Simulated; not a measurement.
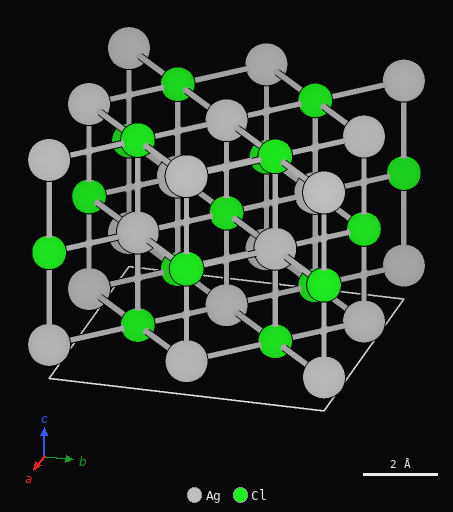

Starting structure of a slab of composition AgCl (cut from the Fm-3m phase). A ball-and-stick model of the cell of the calculation, outlined in the plane, without the vacuum, seen from a free direction.

Case: clean slab, lower planes held. The slab is the (1 0 0) face of AgCl. 8 atoms are held fixed.

All numbers below come from DFT PBE+D3(BJ), scalar-relativistic, plane waves, PAW.

The input:
```yaml
crystal:
  lattice:
    - [7.7932493107, 0.0, 0.0]
    - [0.0, 7.7932493107, 0.0]
    - [0.0, 0.0, 21.5106594351]
  atoms:
    - { symbol: Ag, position: [0.5, 0.5, 0.3719086355] }
    - { symbol: Ag, position: [0.5, 0.0, 0.3719086355] }
    - { symbol: Ag, position: [0.0, 0.5, 0.3719086355] }
    - { symbol: Ag, position: [0.0, 0.0, 0.3719086355] }
    - { symbol: Cl, position: [0.25, 0.25, 0.3719086355] }
    - { symbol: Cl, position: [0.25, 0.75, 0.3719086355] }
    - { symbol: Cl, position: [0.75, 0.25, 0.3719086355] }
    - { symbol: Cl, position: [0.75, 0.75, 0.3719086355] }
    - { symbol: Ag, position: [0.75, 0.75, 0.5] }
    - { symbol: Ag, position: [0.75, 0.25, 0.5] }
    - { symbol: Ag, position: [0.25, 0.75, 0.5] }
    - { symbol: Ag, position: [0.25, 0.25, 0.5] }
    - { symbol: Cl, position: [0.5, 0.5, 0.5] }
    - { symbol: Cl, position: [0.5, 0.0, 0.5] }
    - { symbol: Cl, position: [0.0, 0.5, 0.5] }
    - { symbol: Cl, position: [0.0, 0.0, 0.5] }
    - { symbol: Ag, position: [0.0, 0.0, 0.6280913645] }
    - { symbol: Ag, position: [0.0, 0.5, 0.6280913645] }
    - { symbol: Ag, position: [0.5, 0.0, 0.6280913645] }
    - { symbol: Ag, position: [0.5, 0.5, 0.6280913645] }
    - { symbol: Cl, position: [0.75, 0.75, 0.6280913645] }
    - { symbol: Cl, position: [0.75, 0.25, 0.6280913645] }
    - { symbol: Cl, position: [0.25, 0.75, 0.6280913645] }
    - { symbol: Cl, position: [0.25, 0.25, 0.6280913645] }
basis:
  ecutwfc: 420
kpoints:
  mp_grid: { grid: [2, 2, 1] }
hamiltonian:
  xc: pbe
  dispersion: d3bj
scf:
  occupations: { method: gaussian, width: 0.05 }
output:
  forces: true
  eigenvalues: true
  write_density: true
  write_potential: true
  elf: true
  volumetric_format: npy
relax:
  adjacent_minimum: "off"
  f_tol: 0.03
  max_steps: 70
  constraints: [{ sites: [0, 1, 2, 3, 4, 5, 6, 7] }]
efield:
  axis: 3
  dipole_correction: true
  ramp_width: 0.04
```

Launched with:
```bash
dft run input.yaml --threads 4 --pin off --max-ram 12288MiB --backend cpu --events-out ev --progress --plain --runs-dir out
```

Q: Predict the outcome.

A: The largest moves, 0.10 Å, are those of Cl21, Cl22, Cl23 and Cl24. Cl21 goes along the normal (+c). Largest moves by element: Cl 0.10 Å, Ag 0.04 Å. The cell stays as it was. Some distances before and after: Ag10–Cl22 2.755 → 2.817 Å, Cl5–Ag12 2.755 → 2.795 Å, Cl13–Ag20 2.755 → 2.725 Å, Ag1–Cl13 2.755 → 2.745 Å. Bond angles that change, for instance: Cl21–Ag19–Cl24 180.0° → 174.1°, Ag17–Cl23–Ag20 180.0° → 174.1°, Cl14–Ag19–Cl21 90.0° → 92.9°. Over 1 accepted move (2 points after the start) the energy falls by 55.9 meV per cell of the calculation. Largest force component left free by the constraints: 0.2 eV/Å at the start, 0.029 eV/Å at the end. 1 step only repeated the SCF at the same geometry.

Step by step:

```tsv
step	E − E(0), meV/atom	largest force component, eV/Å	note
0	0.00	0.2003	
1	-2.33	0.0286	
2	-2.33	0.0286	same geometry, SCF repeated
```

The end point in the same view:

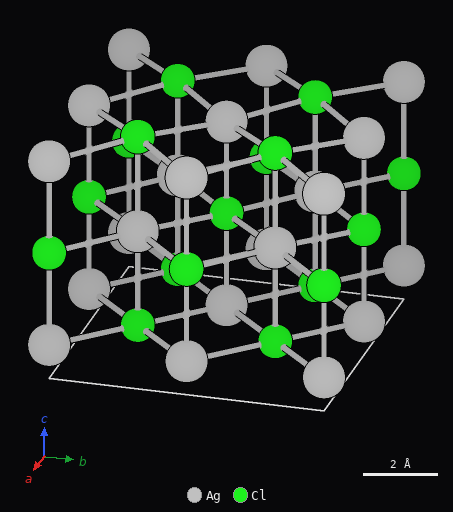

Run time: the PBE+D3(BJ) relaxation behind this (24 atoms in its input) needed 25 s (wall time) on 4 threads of Intel Xeon Platinum 8488C (Sapphire Rapids), with a peak memory of 3.2 GiB. The host was shared, so the time is rough. The program was a development build.
